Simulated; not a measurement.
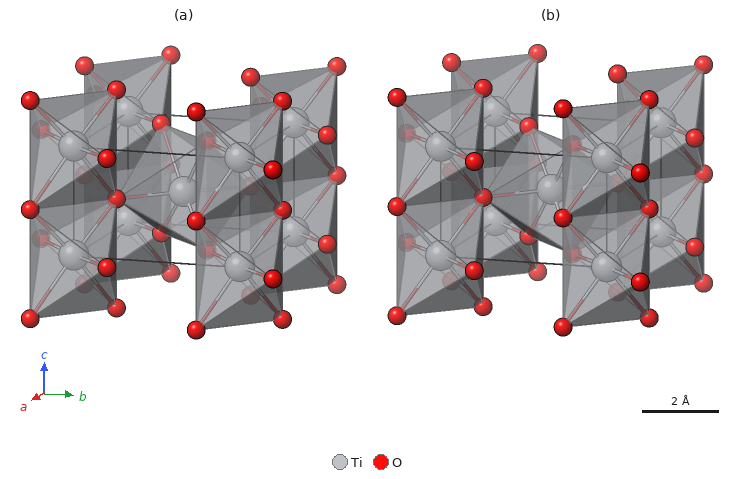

The structure of solid TiO$_{2}$ (set up in P1) before (left) and after (right) a relaxation, at one scale.

The picture is a polyhedral view of the cell of the calculation, seen slightly off an axis.

Case: all atoms moved at random, sigma 0.05 Å for each component; relaxed back.

The calculation used DFT PBE, scalar-relativistic, plane waves, PAW. Settings: plane-wave cutoff 420 eV; k-point mesh 6 × 6 × 8; occupations gaussian; smearing width 0.05 eV; no spin polarisation; cell and atoms relaxed; force threshold 0.01 eV/Å; at most 80 steps.

What changed between the two?

Answer. The run was cut off at its time limit before the relaxation converged, so the last structure is only a point on the way. After 20 accepted moves (23 points after the start) the energy has fallen by 21.8 meV per atom. Largest force component: 0.72 eV/Å at the start, 0.0077 eV/Å at the end. Pressure: 0.86 GPa at the start and −0.03 GPa at the end. The line search rejected the trial steps at points 16, 19, 20 of the run, counted from 0. An O atom moves most relative to the cell: 0.10 Å roughly along [0 −1 −3]. Largest moves by element: O 0.10 Å, Ti 0.07 Å. The volume changes by +0.3 %, with a 4.643 → 4.653 Å (+0.2 %), b unchanged at 4.643 Å, c 2.964 → 2.967 Å (+0.1 %). Among the contacts that change: O–Ti 2.060 → 1.924 Å, O–Ti 1.875 → 1.998 Å, O–Ti 2.080 → 1.982 Å, O–Ti 1.981 → 2.072 Å. Among the angles between lasting bonds that change: O–Ti–O 87.8° → 81.1°, Ti–O–Ti 134.8° → 129.1°, O–Ti–O 87.2° → 92.9°. The space group stays P1 (No. 1).

Cost: the PBE cell relaxation behind this (6 atoms in its input) was stopped at its time limit after 7.9 min of wall time on one thread of Intel Xeon 6975P-C (Granite Rapids), with a peak memory of 0.54 GiB. Command: `dft run input.yaml --threads 1 --pin off --max-ram 2560MiB --backend cpu --events-out ev --progress --plain --runs-dir out`. The host was shared with other jobs. The program was a development build.
